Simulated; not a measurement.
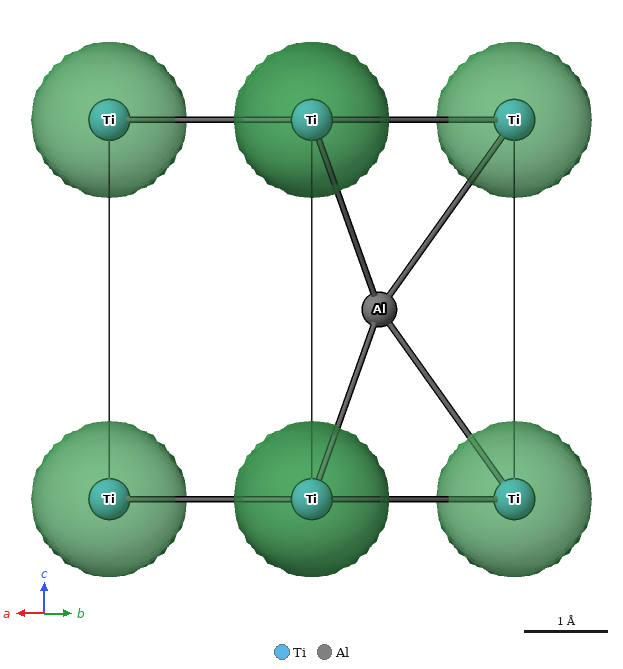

Figure 1: TiAl. Isosurface of the valence charge density (pseudo) at 0.5 e/Å³ (green), seen along [110]. Sticks mark near contacts.

Space group P-6m2; a cell that goes back to a database of computed crystals (as listed there, or changed since), not necessarily the ambient phase; computed without spin polarisation; PAW files of the earlier set (soft_1).

The calculation used an electronic-structure code, DFT PBEsol, scalar-relativistic, plane waves, PAW.

In a PAW calculation such maps are meaningful between the atoms, not at the nuclei.

Input file:

```
crystal:
  lattice:
    - [2.8475477342, 0.0, 0.0]
    - [-1.4237738671, 2.4660486763, 0.0]
    - [0.0, 0.0, 4.6191923826]
  atoms:
    - { symbol: Ti, position: [0.0, 0.0, 0.0] }
    - { symbol: Al, position: [0.3333333333, 0.6666666667, 0.5] }
basis:
  ecutwfc: 520.0
kpoints:
  mp_grid: { grid: [21, 21, 12] }
hamiltonian:
  xc: pbesol
  pseudopotentials: { kind: paw, paw: { folder: soft_1 } }
scf:
  occupations: { method: gaussian, width: 0.15 }
output:
  forces: true
  stress: true
  eigenvalues: true
  write_density: true
  write_potential: true
  elf: true
  volumetric_format: npy
```

Run with:

```sh
dft run input.yaml --threads 2 --pin off --max-ram 4096MiB --backend cpu --events-out ev --progress --plain --runs-dir out
```

Below, planes, directions and counts refer to the conventional cell (a = 2.85 Å, b = 2.85 Å, c = 4.62 Å, α = 90.00°, β = 90.00°, γ = 120.00°).

Q: Which contacts does the surface bridge?

A: At this value the density breaks into separate islands; it holds about 60 % of the electrons treated as valence (semicore included). It bridges none of the near contacts. It is pinched off along the sampled Ti–Al (2.83 Å), Ti–Ti (2.85 Å) and Al–Al (2.85 Å) contacts. On the grid the lowest density along these lines, outside the cores, is 0.21 e/Å³ (Ti–Al, 2.83 Å), 0.22 e/Å³ (Ti–Ti, 2.85 Å) and 0.2 e/Å³ (Al–Al, 2.85 Å).

Q: Does the calculation give a band gap?

A: It is metallic or semimetallic at this level of theory: no gap opens.

Run time: the PBEsol single point behind this (2 atoms in its input) needed 12 s on 2 threads of Arm Neoverse V1, with a peak memory of 0.5 GiB. The host was shared, and the program was a development build.
